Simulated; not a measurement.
System: BN, space group P6_3mc (No. 186).

Structure:
```yaml
crystal:
  lattice:
    - [2.55458, 0.00000, 0.00000]
    - [-1.27729, 2.21233, 0.00000]
    - [0.00000, 0.00000, 4.22451]
  atoms:
    - { symbol: B, position: [0.66667, 0.33333, 0.99981] }
    - { symbol: B, position: [0.33333, 0.66667, 0.49981] }
    - { symbol: N, position: [0.66667, 0.33333, 0.62519] }
    - { symbol: N, position: [0.33333, 0.66667, 0.12519] }
```

Calculation: biaxial strain in the xy plane and strain along z of a crystal, fractional coordinates fixed, by plane-wave density functional theory with PAW datasets, free energies less that of the undisturbed cell. Level: PBE, no spin polarisation.

| setting | value |
| --- | --- |
| wave cutoff | 420 eV |
| k mesh | 12×12×6 |
| occupations | Gaussian |
| smearing width | 0.05 eV |
| k shift | (0, 0, 0) (mesh steps) |
| start | relaxed |

What does the calculation give for the map of the energy change over strain zz and strain xx = yy? The grid: strain zz −0.03, −0.015, 0, 0.015, 0.03 ; strain xx = yy −0.03, −0.015, 0, 0.015, 0.03.

At the origin the energy is lower than all eight neighbouring grid points, so a minimum lies at or close to the given structure. The energy change is least, 0.00 meV/atom, at strain zz of 0 and strain xx = yy of 0, and largest, 60.82 meV/atom, at strain zz of −0.03 and strain xx = yy of −0.03. Near the origin the softest direction lies along strain zz, turned by about 6° so that strain xx = yy takes the opposite sign; the curvature across the valley is 2.1 times that along it.

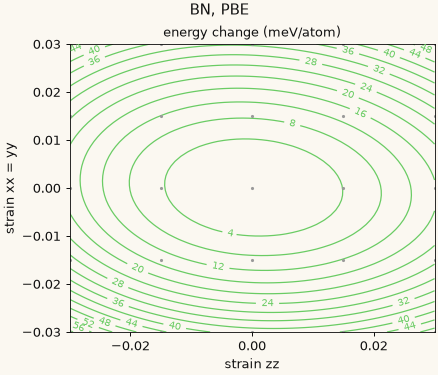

Time and hardware: 25 of the runs behind this (PBE single point; inputs of 4 atoms) took 1.3 to 2.3 s of wall time each (median 1.6 s), on 2 threads of Intel Xeon Platinum 8259CL (Skylake/Cascade Lake). Launch command: `dft run input.yaml --threads 2 --pin off --max-ram 5120MiB --backend cpu --events-out ev --progress --plain --runs-dir out`. The hosts were shared, and the program was a development build.
